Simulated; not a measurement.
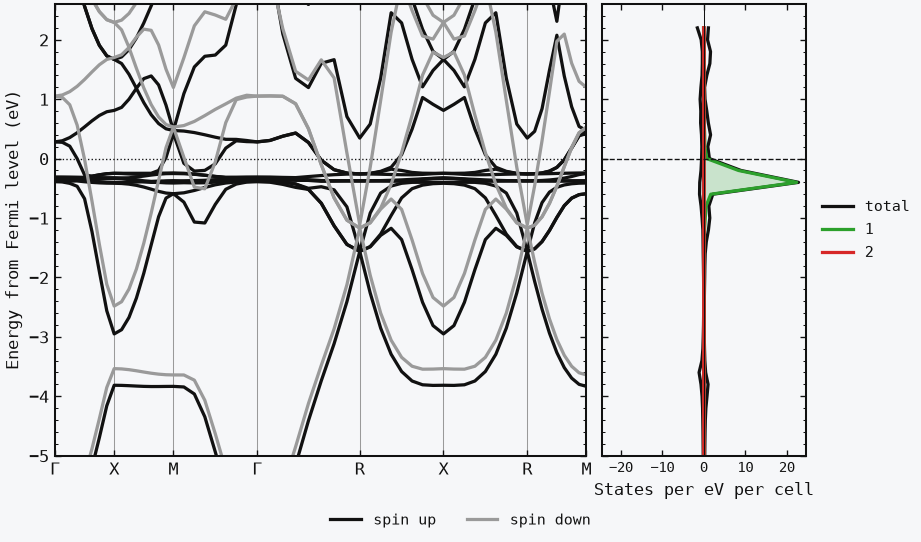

Band structure and density of states. Energies are counted from the Fermi level. The path runs straight from each named point to the next. The partial curves are projected on Löwdin-orthogonalised atomic shells. Spin-down states are drawn negative.

Structure: EuZn, space group Pm-3m, 2 atoms in the cell.

Computed with an electronic-structure code: DFT, PBE, PAW with the program's default frozen-core files, scalar-relativistic, spin-polarised, 10×10×10 k mesh, 420 eV cutoff, Fermi-Dirac smearing of 0.03 eV.

Question: The numbered curves are projections. Which is which? The candidates: Eu 4f, Zn 3d.

Answer: 1 is Eu 4f; 2 is Zn 3d.

Question: Metal, semiconductor or insulator?

Answer: A metal: 2 spin-up and 3 spin-down bands cross the Fermi level along this path.

The open f shell can settle in other states than this one. Spin-orbit coupling is left out, which matters for Eu.

Time and hardware: the run behind this (2 atoms in its input) took 17 s on one thread (processor not recorded). The program was a development build.
